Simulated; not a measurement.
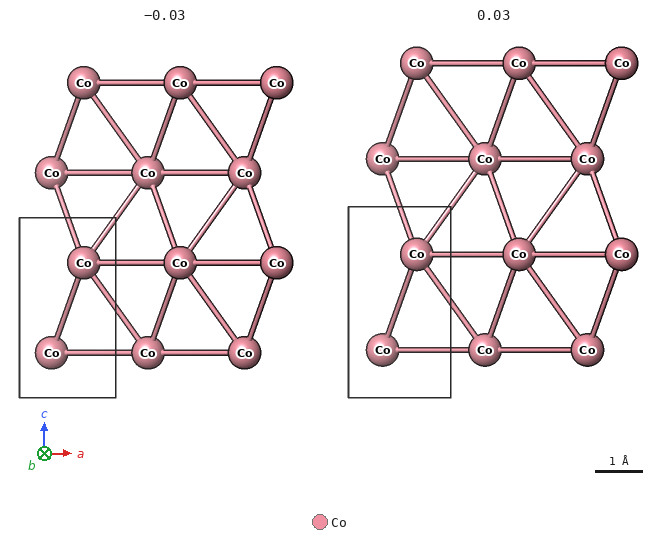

Crystalline Co (set up in P6_3/mmc), under equal strain along all axes (cell held, atoms fixed by symmetry), with energies (extrapolated to zero smearing) counted from the relaxed crystal, which is the row at zero. The picture shows the first and the last member. A ball-and-stick model of the cell of the calculation, repeated 3 × 1 × 2 with one cell outlined, seen along the b axis.

Computed with an electronic-structure code: DFT PBEsol, scalar-relativistic, plane waves, PAW. (plane-wave cutoff 420 eV; k-point mesh 24 × 24 × 14; occupations gaussian; smearing width 0.1 eV; collinear spin)

```tsv
strain	energy (meV/atom)	a (Å)	c (Å)
−0.03	71.10	2.383	3.851
−0.02	30.08	2.407	3.890
−0.01	7.15	2.432	3.930
0.0	0.00	2.456	3.970
0.01	?	?	?
0.02	26.19	2.506	4.049
0.03	57.26	2.530	4.089
```

Q: One row is withheld. What does the calculation give there?

A: A parabola through three neighbouring rows (0.0, 0.02, 0.03) gives, with Lagrange weights, (0.3333)(0.00) + (1.0000)(26.19) + (−0.3333)(57.26) = 7.11 meV/atom. The calculation gives 6.71 meV/atom (a = 2.481 Å, c = 4.009 Å). The estimate is 0.40 meV/atom too high. From the first member to the last: Co–Co 2.383 → 2.530 Å, Co–Co 2.366 → 2.513 Å.

The whole series:

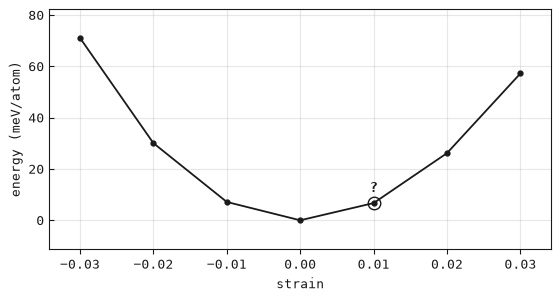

The cells carry a magnetic moment (3.1 to 3.4 μB per cell, summed over the sites, first to last member); only the order that this cell allows was tried.

Cost: 7 of the runs behind this (PBEsol single point; inputs of 2 atoms) took 29 to 33 s of wall time each (median 31 s), on one thread of Arm Neoverse V2. Launch command: `dft run input.yaml --threads 1 --pin off --max-ram 2560MiB --backend cpu --events-out ev --progress --plain --runs-dir out`. The hosts were shared, and the program was a development build.
